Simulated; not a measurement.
**BN: single-point calculation**

- system: BN (C2/m, 8 atoms in the cell)
- method: DFT, PBE, dispersion d3bj, plane waves, PAW, spin-polarised

The structure derives from an entry of the Crystallography Open Database. Some settings of this run were made unusual or wrong on purpose. Figures and captions count atoms from 1; the log counts them from 0 in places.

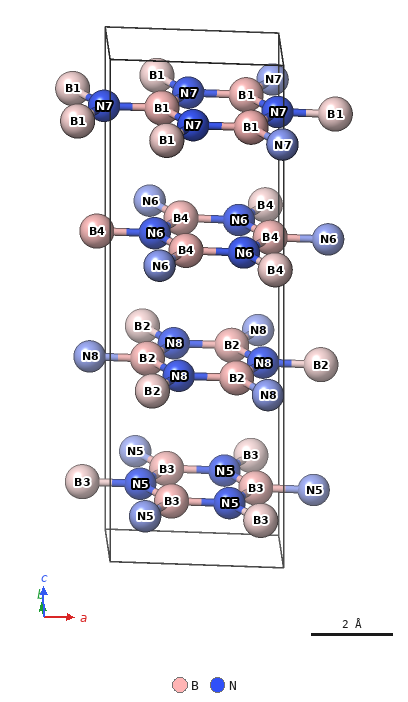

**Figure 1.** The structure as given in the input (ball-and-stick view of the cell 2 times as large as that of the calculation, set on its symmetry axes, seen at an oblique angle; neighbours outside the cell are drawn fainter; atoms are numbered from 1 in the order of the input). An atom can appear more than once, as a periodic image. Near neighbours in the periodic cell (some may lie outside the picture): B has 3 N at 1.45 Å; N has 3 B at 1.45 Å.

Input
```yaml
crystal:
  lattice:
    - [-2.5064381127, 0.0, 0.0]
    - [-1.2532190563, -2.1706390786, 0.0]
    - [-0.6267348501, -0.3618455344, 13.233694904]
  atoms:
    - { symbol: B, position: [0.1874708333, 0.1874708333, 0.875] }
    - { symbol: B, position: [0.2708208333, 0.2708208333, 0.375] }
    - { symbol: B, position: [0.6458291667, 0.6458291667, 0.125] }
    - { symbol: B, position: [0.5624791667, 0.5624791667, 0.625] }
    - { symbol: "N", position: [0.3124958333, 0.3124958333, 0.125] }
    - { symbol: "N", position: [0.2291458333, 0.2291458333, 0.625] }
    - { symbol: "N", position: [0.5208041667, 0.5208041667, 0.875] }
    - { symbol: "N", position: [0.6041541667, 0.6041541667, 0.375] }
basis:
  ecutwfc: 420
kpoints:
  mp_grid: { grid: [10, 10, 2] }
hamiltonian:
  xc: pbe
  dispersion: d3bj
scf:
  occupations: { method: gaussian, width: 0.05 }
  max_iter: 50
output:
  forces: true
  eigenvalues: true
  stress: true
magnetization:
  spin_polarized: true
  initial_magnetization: 40
```

Launch command:
```bash
dft run input.yaml --threads 2 --pin off --max-ram 5120MiB --backend cpu --events-out ev --progress --plain --runs-dir out
```

The program's output
```
Engine: dft, aarch64-unknown-linux-gnu
Pseudopotentials: kind: paw
Pseudopotential: B, paw, valence charge 3, recommended cutoff 420 eV (normal), B.paw
Pseudopotential: N, paw, valence charge 5, recommended cutoff 420 eV (normal), N.paw
Functional definition: PBE
  parameter kappa = 0.804
  parameter beta = 0.06672455060314922
  exchange = pbe_x(kappa = kappa, mu = beta*pi^2/3)
  correlation = pbe_c(beta = beta)
Crystal: 8 atoms, lattice volume = 71.999 Å³
Basis set: ecut = 420 eV, 1397 PW (Γ), exchange–correlation on 36×36×180 points (8 copies of the dense FFT grid, shifted against one another)
Bands: 44, of which v1, the nominal top of the filled ones, is band 16 counted from 1 (15 counted from 0)
Symmetry: 4 space group operations
Space group: C2/m (ITA 12), of the structure as read, at distance tolerance 4.2e-5 Å
Magnetic group: BNS 12.58 (UNI 65), of the structure as read, at distance tolerance 4.2e-5 Å
k-points: 62 of 200
Non-local potential: B, projectors of the file, l = 0: 2, l = 1: 2, l = 2: 1
Non-local potential: N, projectors of the file, l = 0: 2, l = 1: 2, l = 2: 1
PAW form: soft (Blöchl's): semilocal exchange-correlation on the pseudo side does not see the compensation charge
PAW one-centre angular grid: B, 110 points (default); XC on 64 Gauss nodes
PAW one-centre angular grid: N, 110 points (default); XC on 64 Gauss nodes
Initial density: superposition of atomic densities (chi_scale 0.1, normalization cell, long waves kept (reshape's long-wave potential 0.01 eV rms))
Starting moments: Σ|m| = 40 μB on 8 of 8 sites
Initial wavefunctions: pseudopotential atomic-orbital guess
Functional: x = pbe(κ = 0.804, μ = 0.2195149727645171), c = pbe(β = 0.06672455060314922)
SCF iter   1: F=—  HF=-2116.269136 eV  |F-HF|=—  |Δ(HF+E_count)|=         —  Δρ=3.61e-1 (↑2.82e-1 ↓3.61e-1)  dr2=1.09e1  dr2_m=6.65e1  M=1.616 μB ∫|m|=2.383 μB  β_m=0.30  ethr=3.10e-3  ⟨swp⟩=8.2  Hψ=26805  notcnv=0  defer=52
preconditioner: auto → Kerker (q_TF=auto, 2.383 Å⁻¹)  [metal: Δε(μ)=0.002 eV  Ē_g=23.262 eV  σ=0.050 eV  W_gap=0.02  n_scr=10 (ndim 8)  ℏωp=24.5 eV  f_vac=0.000  D(μ)=3.42/eV (n_scr^D=24)]
spin=Collinear: Kerker preconditioning applied to the charge; magnetization (m = ρ↑ − ρ↓) channel mixes plain (no charge-response kernel on spin).
SCF iter   2: F=—  HF=-2145.645357 eV  |F-HF|=—  |Δ(HF+E_count)|=    2.94e1  Δρ=2.70e-1 (↑2.11e-1 ↓2.70e-1)  dr2=7.34e0  dr2_m=3.71e1  M=0.000 μB ∫|m|=1.690 μB  β_m=0.30  ethr=3.10e-3  ⟨swp⟩=2.8  Hψ=11564  notcnv=0  defer=1232
preconditioner: auto → none  [insulator: Δε(μ)=0.160 eV  Ē_g=23.459 eV  σ=0.050 eV  W_gap=0.98  n_scr=10 (ndim 8)  ℏωp=24.8 eV  f_vac=0.000  D(μ)=0.02/eV (n_scr^D=0)  ε∞_Penn≈2.1]
SCF iter   3: F=—  HF=-2158.967127 eV  |F-HF|=—  |Δ(HF+E_count)|=    1.33e1  Δρ=1.92e-1 (↑1.92e-1 ↓1.50e-1)  dr2=3.35e0  dr2_m=1.85e1  M=0.064 μB ∫|m|=1.264 μB  β_m=0.30  ethr=3.10e-3  ⟨swp⟩=4.2  Hψ=12684  notcnv=0  defer=1226
SCF iter   4: F=—  HF=-2164.681392 eV  |F-HF|=—  |Δ(HF+E_count)|=    5.71e0  Δρ=1.27e-1 (↑1.27e-1 ↓1.14e-1)  dr2=5.44e-1  dr2_m=9.39e0  M=0.000 μB ∫|m|=1.050 μB  β_m=0.30  ethr=3.10e-3  ⟨swp⟩=2.8  Hψ=9787  notcnv=0  defer=1249
SCF iter   5: F=—  HF=-2167.683675 eV  |F-HF|=—  |Δ(HF+E_count)|=    3.00e0  Δρ=8.68e-2 (↑8.27e-2 ↓8.68e-2)  dr2=4.90e-2  dr2_m=4.73e0  M=0.000 μB ∫|m|=0.829 μB  β_m=0.30  ethr=1.70e-3  ⟨swp⟩=2.6  Hψ=8354  notcnv=0  defer=1251
SCF iter   6: F=—  HF=-2169.196869 eV  |F-HF|=—  |Δ(HF+E_count)|=    1.51e0  Δρ=6.24e-2 (↑5.93e-2 ↓6.24e-2)  dr2=2.46e-2  dr2_m=2.44e0  M=0.000 μB ∫|m|=0.657 μB  β_m=0.30  ethr=1.53e-4  ⟨swp⟩=3.1  Hψ=10474  notcnv=0  defer=1246
SCF iter   7: F=—  HF=-2169.948074 eV  |F-HF|=—  |Δ(HF+E_count)|=   7.51e-1  Δρ=4.40e-2 (↑4.40e-2 ↓4.35e-2)  dr2=1.96e-3  dr2_m=1.27e0  M=0.000 μB ∫|m|=0.525 μB  β_m=0.30  ethr=7.67e-5  ⟨swp⟩=2.6  Hψ=7793  notcnv=0  defer=1246
SCF iter   8: F=—  HF=-2170.321817 eV  |F-HF|=—  |Δ(HF+E_count)|=   3.74e-1  Δρ=3.18e-2 (↑3.16e-2 ↓3.18e-2)  dr2=1.50e-4  dr2_m=6.62e-1  M=0.000 μB ∫|m|=0.420 μB  β_m=0.30  ethr=6.11e-6  ⟨swp⟩=2.1  Hψ=8127  notcnv=0  defer=1248
Mixer restart at iter 8: flushing history
spin-set hold released at iteration 8 (site moments contracting): the magnetisation degrees of freedom join the quasi-Newton model from the next iteration; the mixer history was flushed
SCF iter   9: F=—  HF=-2170.511658 eV  |F-HF|=—  |Δ(HF+E_count)|=   1.90e-1  Δρ=2.31e-2 (↑2.29e-2 ↓2.31e-2)  dr2=6.97e-5  dr2_m=3.50e-1  M=0.000 μB ∫|m|=0.337 μB  β_m=0.65  ethr=4.70e-7  ⟨swp⟩=3.2  Hψ=7508  notcnv=0  defer=1248
SCF iter  10: F=—  HF=-2170.716276 eV  |F-HF|=—  |Δ(HF+E_count)|=   2.05e-1  Δρ=1.65e-3 (↑1.65e-3 ↓1.46e-3)  dr2=2.01e-4  dr2_m=1.58e-3  M=0.000 μB ∫|m|=0.068 μB  β_m=0.82  ethr=2.18e-7  ⟨swp⟩=3.1  Hψ=11408  notcnv=0  defer=1248
SCF iter  11: F=—  HF=-2170.718607 eV  |F-HF|=—  |Δ(HF+E_count)|=   2.33e-3  Δρ=7.62e-4 (↑4.88e-4 ↓7.62e-4)  dr2=8.51e-4  dr2_m=2.17e-4  M=0.000 μB ∫|m|=0.026 μB  β_m=0.81  ethr=2.18e-7  ⟨swp⟩=2.5  Hψ=8240  notcnv=0  defer=1248
SCF iter  12: F=—  HF=-2170.718824 eV  |F-HF|=—  |Δ(HF+E_count)|=   2.18e-4  Δρ=4.16e-4 (↑4.16e-4 ↓2.87e-4)  dr2=7.49e-4  dr2_m=4.67e-5  M=0.000 μB ∫|m|=0.013 μB  β_m=0.65  ethr=2.18e-7  ⟨swp⟩=2.5  Hψ=8139  notcnv=0  defer=1250
SCF iter  13: F=—  HF=-2170.718691 eV  |F-HF|=—  |Δ(HF+E_count)|=   1.33e-4  Δρ=1.60e-4 (↑1.60e-4 ↓6.99e-5)  dr2=5.38e-5  dr2_m=4.22e-6  M=0.000 μB ∫|m|=0.005 μB  β_m=0.55  ethr=2.18e-7  ⟨swp⟩=2.0  Hψ=6199  notcnv=0  defer=1250
SCF iter  14: F=—  HF=-2170.730476 eV  |F-HF|=—  |Δ(HF+E_count)|=   1.18e-2  Δρ=1.23e-4 (↑2.77e-5 ↓1.23e-4)  dr2=4.71e-6  dr2_m=2.66e-6  M=0.000 μB ∫|m|=0.001 μB  β_m=0.77  ethr=1.68e-7  ⟨swp⟩=1.9  Hψ=5921  notcnv=0  defer=1250
SCF iter  15: F=—  HF=-2170.730477 eV  |F-HF|=—  |Δ(HF+E_count)|=   7.01e-7  Δρ=1.07e-4 (↑1.18e-5 ↓1.07e-4)  dr2=2.25e-6  dr2_m=2.05e-6  M=0.000 μB ∫|m|=0.001 μB  β_m=0.89  ethr=1.47e-8  ⟨swp⟩=1.4  Hψ=4573  notcnv=0  defer=1250
SCF iter  16: F=—  HF=-2170.730478 eV  |F-HF|=—  |Δ(HF+E_count)|=   1.70e-6  Δρ=7.75e-5 (↑3.02e-6 ↓7.75e-5)  dr2=1.38e-6  dr2_m=9.98e-7  M=0.000 μB ∫|m|=0.000 μB  β_m=0.78  ethr=7.03e-9  ⟨swp⟩=2.0  Hψ=5656  notcnv=0  defer=1250
SCF iter  17: F=—  HF=-2170.730479 eV  |F-HF|=—  |Δ(HF+E_count)|=   3.16e-7  Δρ=6.57e-5 (↑1.50e-6 ↓6.57e-5)  dr2=9.20e-7  dr2_m=7.25e-7  M=0.000 μB ∫|m|=0.000 μB  β_m=0.71  ethr=4.30e-9  ⟨swp⟩=1.0  Hψ=4215  notcnv=0  defer=1250
SCF iter  18: F=—  HF=-2170.730479 eV  |F-HF|=—  |Δ(HF+E_count)|=   5.77e-7  Δρ=3.89e-5 (↑3.76e-6 ↓3.89e-5)  dr2=3.20e-7  dr2_m=2.63e-7  M=0.000 μB ∫|m|=0.000 μB  β_m=0.85  ethr=2.87e-9  ⟨swp⟩=1.5  Hψ=5037  notcnv=0  defer=1250
SCF iter  19: F=—  HF=-2170.730480 eV  |F-HF|=—  |Δ(HF+E_count)|=   3.62e-7  Δρ=1.34e-6 (↑1.22e-6 ↓1.34e-6)  dr2=9.47e-10  dr2_m=6.67e-10  M=0.000 μB ∫|m|=0.000 μB  β_m=0.88  ethr=3.13e-10  ⟨swp⟩=9.9  Hψ=27617  notcnv=0
SCF iter  20: F=—  HF=-2170.730480 eV  |F-HF|=—  |Δ(HF+E_count)|=   1.04e-9  Δρ=1.42e-6 (↑3.26e-7 ↓1.42e-6)  dr2=5.50e-10  dr2_m=3.37e-10  M=0.000 μB ∫|m|=0.000 μB  β_m=0.80  ethr=2.96e-12  ⟨swp⟩=2.8  Hψ=8455  notcnv=0
SCF iter  21: F=-2170.730480 eV  HF=-2170.730480 eV  |F-HF|=6.28e-11  |Δ(HF+E_count)|=  3.77e-10  Δρ=3.29e-7 (↑1.66e-7 ↓3.29e-7)  dr2=1.11e-10  dr2_m=1.82e-11  M=0.000 μB ∫|m|=0.000 μB  ethr=1.72e-12  ⟨swp⟩=2.0  Hψ=7938  notcnv=0
SCF 1 converged in 21 iterations: F = -2170.730480 eV  dr2 = 1.11e-10
  greatest PAW one-centre occupation: 0.797 electrons in one spin orbital (limit 2), on the N atom at site 6 (counted from 0), in its partial waves of l = 0
```

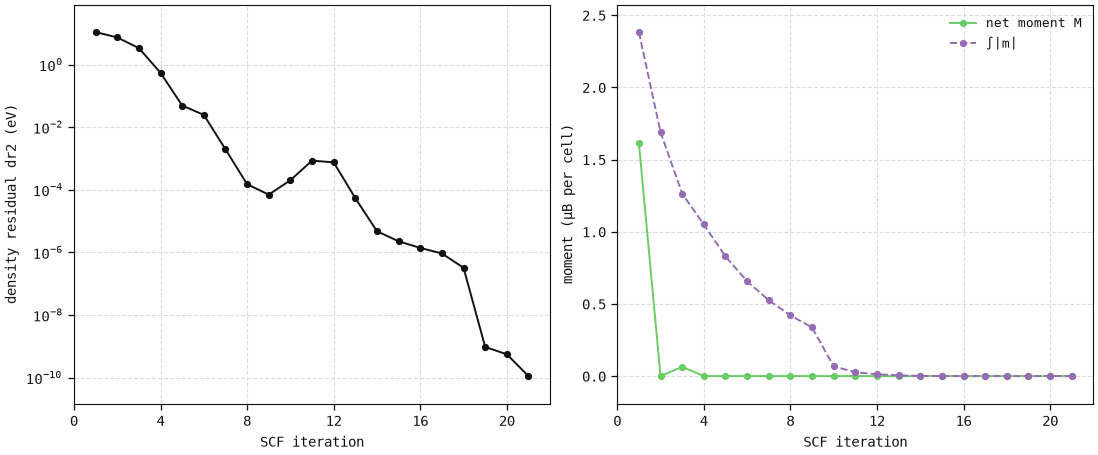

**Figure 2.** Convergence of the self-consistent field: density residual dr2 and magnetic moment against the SCF iteration. The residual falls unevenly and jumps up by a factor of two or more 2 times on the way down. The net moment goes from 1.6 to 0.0 μB per cell, and ∫|m| falls to zero.

```
WARN: the starting moments were not kept: the SCF closed with an absolute magnetisation of 3.5e-6 μB, where they sum to 40 μB in size (8 sites). That is at most 0.1 of that sum. Measured as dr2_m measures the in/out step, that magnetisation stands 1.6e-12 eV from none, at or under the dr2_threshold of 1.0e-7 eV: it is no larger than a step whose dr2_m would equal this threshold. The system may hold no moment; this SCF shows only that its start led to no more than that. To try another start: raise the starting moments (crystal.atoms[].spin, magnetization.per_species, magnetization.initial_magnetization, or on a non-collinear deck that types none of these the spinor_matrix: blocks that start its atoms; where the total moment is fixed, keep their sum and leave initial_magnetization as it is; typed ones take the place of any that the run laid by itself, positive ones on a crystal's lanthanoids without a Hubbard term where scf.initial_density.shell_occupations: [] is typed) or, if the notice of its spin-set hold's release reads "site moments contracting" or "site moments show no strong build", lengthen the hold (scf.mixing.spin_hold: { on: { confirm: 4 } }). Each may lead to a state that holds a moment. A second SCF, from the converged charge density, with the starting moments and any scf.initial_density.shell_occupations laid on it anew, would have followed, and was not run: the deck does not ask for one (magnetization.retry_lost_moments is false, the default). To let it run, set magnetization.retry_lost_moments: true and run the deck again, where that key's refused combinations let it; where memory then withholds it, that run's warning says so.
SCF converged after 21 iterations
Magnetization: 0.0000 μB (16.0000 up, 16.0000 down)
Absolute magnetization: 0.0000 μB (∫|ρ↑−ρ↓|, with the PAW one-centre terms)
Spin contamination: 0.0000 ħ² per cell (⟨S²⟩ above its minimum at these occupations)
Per-site moments (μB) at R_I (Å): [(1.4077241631079024e-7, 0.5969257465594934), (1.0954359092285073e-7, 0.5969257465594934), (1.4077241634552855e-7, 0.5969257465594934), (1.0954359095549166e-7, 0.5969257465594934), (-2.2503732731291774e-7, 0.5969257465594934), (-2.881880656014628e-7, 0.5969257465594934), (-2.2503732730945724e-7, 0.5969257465594934), (-2.8818806557149335e-7, 0.5969257465594934)]
Free energy (F): -2170.730480 eV
Harris-Foulkes:  -2170.730480 eV  (|F-HF|=6.28e-11)
Internal energy: -2170.730480 eV  (E = F + TS)
E sigma→0 (E₀):  -2170.730480 eV
Fermi energy:    6.891764 eV
--- Per-component energies (eV) ---
  E_band       = -74.977296
  E_kinetic    = 733.333101
  E_local      = -1377.982194  (includes V_loc(G=0)·N_el)
  E_nonlocal   = 231.207428
  E_hartree    = 443.667499
  E_xc         = -368.789303
  E_vxc        = -457.549502  (∫ρ·V_xc dr)
  E_paw        = -827.227163  (= ΣΔE_a)
  E_vpaw       = -91.321508  (= ΣTr[D̂ρ^β])
  E_aug_tail   = 0.000406  (compensation charges beyond the density's cutoff)
  E_ewald      = -1003.808138
  E_disp       = -1.132117  (pairwise vdW)
  E_smearing   = -0.000000  (= −TS)
  E_closure    = 0.000000  (closes the sum)
  Σ components = -2170.730480   (vs F -2170.730480, Δ=0.00e0)
--- Forces (eV/Å), atoms counted from 1 ---
  atom   1  B      0.00386535     0.00223166    -0.02785721
  atom   2  B      0.00011883     0.00006861     0.00027830
  atom   3  B     -0.00386535    -0.00223166     0.02785721
  atom   4  B     -0.00011883    -0.00006861    -0.00027830
  atom   5  N      0.03363059     0.01941663     0.01549653
  atom   6  N      0.00009834     0.00005678    -0.00024772
  atom   7  N     -0.03363059    -0.01941663    -0.01549653
  atom   8  N     -0.00009834    -0.00005678     0.00024772
  max |Σ_I F_I| component: 2.33e-18 eV/Å
--- Stress (GPa, compression-positive) ---
       -0.065347       0.069778       0.219266
        0.069778      -0.145920       0.126593
        0.219265       0.126593       0.315396
  P = ⅓ Tr σ = 0.0347 GPa (0.347 kbar)
--- Band table (eV; the first three rows and the last of 124) ---
  k-point 0 ↑: bands = ["-13.0159", "-12.8695", "-12.8694", "-12.7132", "-1.4470", "-0.4917", "-0.4901", "0.7142", "3.4377", "3.4386", "3.4455", "3.4462", "3.4568", "3.4582", "3.4694", "3.4696", "10.0467", "12.4119", "12.4297", "15.0912", "16.3278", "16.3313", "16.3520", "16.3591", "16.3950", "16.4023", "16.4300", "16.4320", "16.9692", "17.5029", "17.5703", "17.8130", "19.4955", "20.0700", "20.1468", "21.3973", "27.0582", "29.6374", "29.7720", "30.0340", "30.6014", "31.3253", "31.3906", "33.0492"]
  k-point 1 ↑: bands = ["-12.9761", "-12.9717", "-12.7623", "-12.7580", "-1.1853", "-1.1824", "0.3191", "0.3253", "3.4384", "3.4387", "3.4441", "3.4460", "3.4576", "3.4582", "3.4691", "3.4695", "10.7437", "10.7583", "14.1916", "14.2242", "16.3262", "16.3295", "16.3552", "16.3633", "16.3919", "16.3978", "16.4308", "16.4335", "17.2003", "17.2556", "17.6878", "17.7831", "19.6078", "19.6939", "20.8177", "20.8913", "28.1929", "28.2388", "29.8545", "30.0543", "30.5364", "30.7539", "32.8993", "33.0743"]
  k-point 2 ↑: bands = ["-12.8209", "-12.6815", "-12.6738", "-12.5249", "-1.1785", "-0.2628", "-0.2091", "0.9537", "2.6458", "2.6612", "2.6750", "2.6813", "3.0735", "3.0818", "3.0960", "3.1097", "10.3991", "12.6053", "12.7206", "14.9324", "16.0909", "16.2183", "16.2676", "16.3324", "17.0709", "17.1679", "17.1959", "17.2316", "17.2632", "17.2678", "17.3580", "17.6628", "20.1154", "20.3252", "20.3966", "21.0359", "27.4490", "29.4324", "29.6736", "30.2035", "30.3639", "30.8445", "31.1005", "31.1286"]
  k-point 61 ↓: bands = ["-9.8272", "-9.7892", "-9.7848", "-9.7477", "-4.1561", "-4.1021", "-4.0825", "-4.0383", "0.6316", "0.6358", "0.6789", "0.6836", "3.4214", "3.6849", "3.9652", "4.2832", "8.9747", "9.5614", "9.6566", "10.2972", "14.4137", "14.5487", "14.6221", "14.7270", "17.6742", "18.2310", "18.2917", "18.8676", "19.7071", "20.4324", "22.6407", "23.1028", "24.9108", "25.1322", "25.3023", "26.3624", "26.3786", "26.3810", "26.3899", "26.9827", "26.9872", "27.4317", "28.0713", "28.1442"]
```

Outcome

- outcome: converged
- space group (tolerance 0.01 Å): C2/m (12)
- electrons treated: 32
- free energy: −2170.7305 eV
- Fermi energy: 6.892 eV
- gap on the k-point mesh: 4.00 eV
- net moment of the cell: 0.00 μB
- integrated absolute moment: 0.00 μB
- pressure: 0.03 GPa
- largest force (length of the vector): 0.042 eV/Å
- hardware: 2 threads of Arm Neoverse V1, 24 GiB of memory available, shared host
- wall time: 19 s (CPU time 36 s)
- peak memory: 0.5 GiB

Notes

The input was spoiled on purpose: a spin that needn't suit the system (`magnetization`). It hardly changed the energy here: the run converged to that of the sound run within 1 meV per atom. The program warns: starting moments were lost or changed.
